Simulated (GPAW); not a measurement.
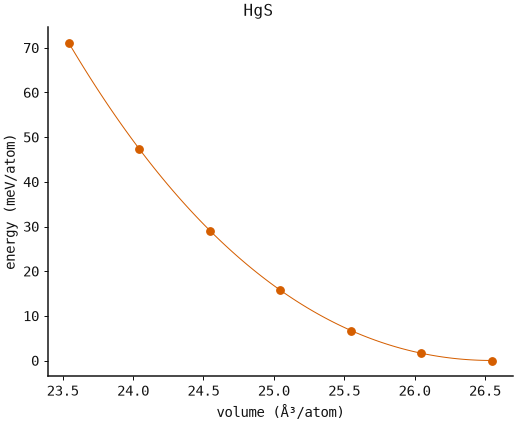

The figure shows the energy against volume for HgS, space group F-43m (No. 216).

Starting cell:
```yaml
crystal:
  lattice:
    - [0.00000, 2.92585, 2.92585]
    - [2.92585, 0.00000, 2.92585]
    - [2.92585, 2.92585, 0.00000]
  atoms:
    - { symbol: Hg, position: [0.00000, 0.00000, 0.00000] }
    - { symbol: S, position: [0.75000, 0.75000, 0.75000] }
```

How it was computed, with GPAW 26.7.0: PAW DFT in plane waves, on a grid or in atomic orbitals, no spin polarisation; energies at scaled volumes of the given cell, shape and fractions fixed, counted from the fit's minimum, third-order Birch-Murnaghan fit. Level: BLYP with D3(BJ).

- k mesh: 6×6×6
- occupations: Fermi–Dirac
- smearing width: 0.05 eV
- potentials: PAW data sets made by gpaw setup for the functional
- wave cutoff: 600 eV
- program settings: basis pw

From this curve and the settings, what does the calculation give for the pressure at the same points?

The pressure falls from 8.43 GPa at volume 23.54 Å³/atom to −0.09 GPa at 26.55 Å³/atom.

```json
{"volume (Å³/atom)": "23.54", "pressure (GPa)": "8.43"}
{"volume (Å³/atom)": "24.05", "pressure (GPa)": "6.58"}
{"volume (Å³/atom)": "24.55", "pressure (GPa)": "4.94"}
{"volume (Å³/atom)": "25.05", "pressure (GPa)": "3.46"}
{"volume (Å³/atom)": "25.55", "pressure (GPa)": "2.14"}
{"volume (Å³/atom)": "26.05", "pressure (GPa)": "0.96"}
{"volume (Å³/atom)": "26.55", "pressure (GPa)": "-0.09"}
```

Caveats: the fit and the printed pressures don't fully agree, or the minimum lies near the end of the range; spin-orbit coupling left out, heavy elements.

Timing: the BLYP+D3(BJ) equation of state behind this (2 atoms in its input) took 28 s (wall time) on one thread of AMD EPYC 9R45 (Zen 5). The host was shared, so the time is rough.
